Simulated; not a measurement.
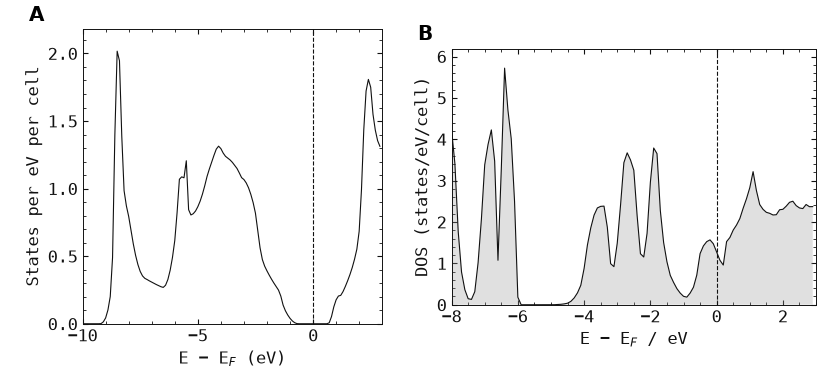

Two computed total densities of states (energies from the Fermi level, put mid-gap where there is a gap).

Question: Match each plot to its system.
1. BAs, space group F-43m, 2 atoms in the cell; PBE, the program
2. Ta$_{2}$N, space group P-3m1, 3 atoms in the cell; PBE, the program

Answer: A is 1 (BAs: gap 1.3 eV, 2 atoms in the cell); B is 2 (Ta$_{2}$N: metal, 3 atoms in the cell).

Run times: of two timed runs behind this (PBE single point; inputs of 2 to 3 atoms), the shorter took 3.3 s of wall time and the longer 3.4 s, on one thread (processor not recorded). The program was a development build.
